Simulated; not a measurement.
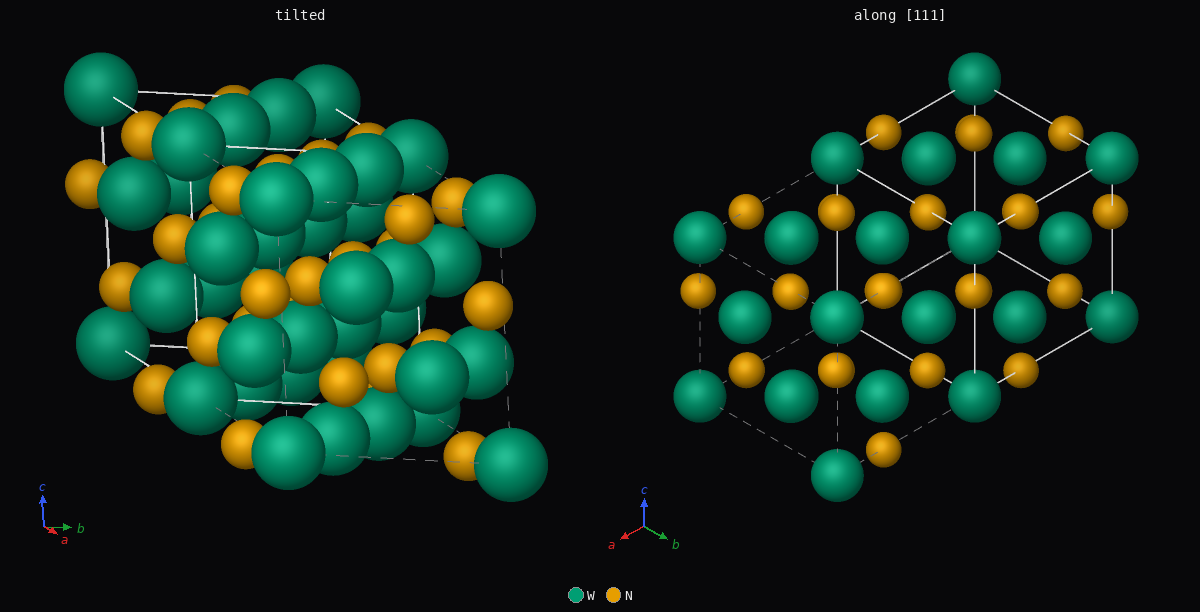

This spheres-only model is shown slightly off an axis and along [111]. The solid box is one unit cell, and 2×1×1 cells are shown. Cell: a = 5.750 Å, b = 5.750 Å, c = 5.750 Å, α = 97.86°, β = 97.86°, γ = 97.86°.

What structure is drawn here?

- The stoichiometry is WN.
- The cell has no symmetry but its translations (space group P1).
- It is a distorted form of a primitive hexagonal structure, space group P-6m2 (No. 187) within 0.25 Å: tungsten carbide (WC) type.
- Atoms per cell: 18 (9 W, 9 N).

The structure comes from a structure as deposited in the Crystallography Open Database. The cell is a frame of a molecular-dynamics run on it. A calculation with the program used it as input.

At this level of theory the cell isn't at rest (forces up to 1.2 eV/Å), so its distances can differ from those at equilibrium, the more so the softer the solid.
